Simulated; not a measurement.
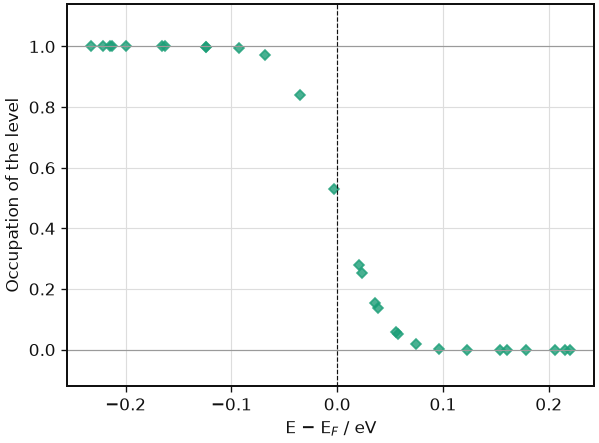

Occupations of the one-electron levels of the k mesh against their energy, from a run on W₃O, space group P1 (No. 1), 8 atoms in the cell, with the program.

Name the smearing function and its width.

Gaussian smearing with a width of 0.05 eV. The occupations stay between 0 and 1 and die off fast, as an error function; the slope at the Fermi level is 1/(√π × width).

Time and hardware: the run behind this (8 atoms in its input) took 11 s of wall time on one thread of Arm Neoverse V1. The host was shared with other jobs. The program was a development build.
